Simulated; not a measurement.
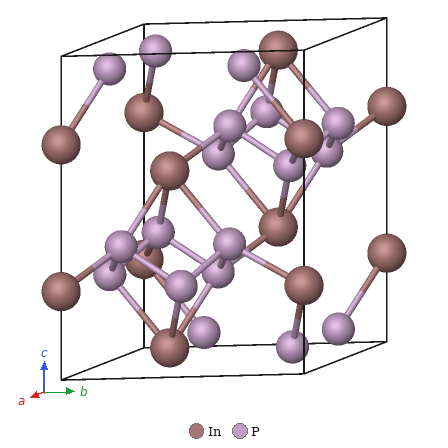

System: InP₃, space group R-3m (No. 166). The picture shows the conventional cell.

Structure:
```yaml
crystal:
  lattice:
    - [3.71499, 2.14485, 3.27938]
    - [-3.71499, 2.14485, 3.27938]
    - [0.00000, -4.28970, 3.27938]
  atoms:
    - { symbol: In, position: [0.27328, 0.27328, 0.27328] }
    - { symbol: In, position: [0.72672, 0.72672, 0.72672] }
    - { symbol: P, position: [0.79471, 0.24119, 0.79471] }
    - { symbol: P, position: [0.79471, 0.79471, 0.24119] }
    - { symbol: P, position: [0.24119, 0.79471, 0.79471] }
    - { symbol: P, position: [0.20529, 0.75881, 0.20529] }
    - { symbol: P, position: [0.75881, 0.20529, 0.20529] }
    - { symbol: P, position: [0.20529, 0.20529, 0.75881] }
```

Method: third-order Birch-Murnaghan fit to density functional energies at scaled volumes of the given relaxed cell, shape and atoms relaxed at each volume; energies count from the fitted minimum; plane waves with PAW datasets, Γ-centred k mesh. Level: PBEsol, no spin polarisation.

```json
{"setting": "wave cutoff", "value": "420 eV"}
{"setting": "k mesh", "value": "6×6×6"}
{"setting": "occupations", "value": "Gaussian"}
{"setting": "smearing width", "value": "0.1 eV"}
```

What does the calculation give for the energy above the minimum and pressure against volume? The volume takes the values 17.246, 17.834, 18.422, 19.010, 19.598, 20.186, 20.774, 21.558 Å³/atom.

A third-order Birch–Murnaghan fit gives V0 = 19.60 Å³/atom, B0 = 56.9 GPa and B′ = 4.9. The energy above the minimum is 64.6 meV/atom at volume 17.246 Å³/atom and 28.8 meV/atom at 21.558 Å³/atom; the lowest computed point is at volume 19.598 Å³/atom (−0.1 meV/atom), in a single well. The pressure falls from 9.95 GPa at volume 17.246 Å³/atom to −4.22 GPa at 21.558 Å³/atom, and changes sign near 19.60 Å³/atom. The solid is metallic at every point.

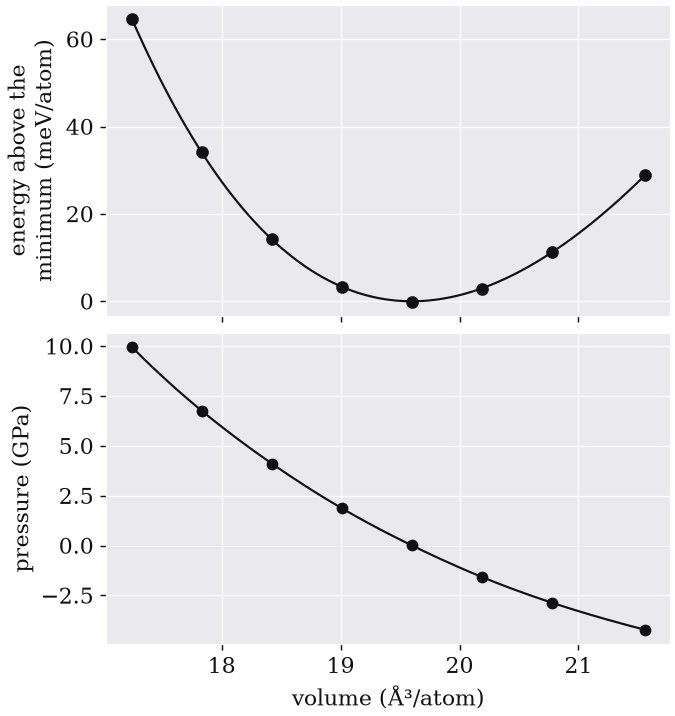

Wall time of the runs with 8 atoms in the input, where recorded: PBEsol cell relaxation, 23 s on 2 threads of Intel Xeon 6975P-C (Granite Rapids); PBEsol fixed-volume relaxation (7 runs), 22 to 33 s each on 2 threads of Arm Neoverse V2. Launch command: `dft run input.yaml --threads 2 --pin off --max-ram 5120MiB --backend cpu --events-out ev --progress --plain --runs-dir out`. The times give a sense of scale, and aren't a controlled comparison. The hosts were shared, so the times are rough. The program was a development build.
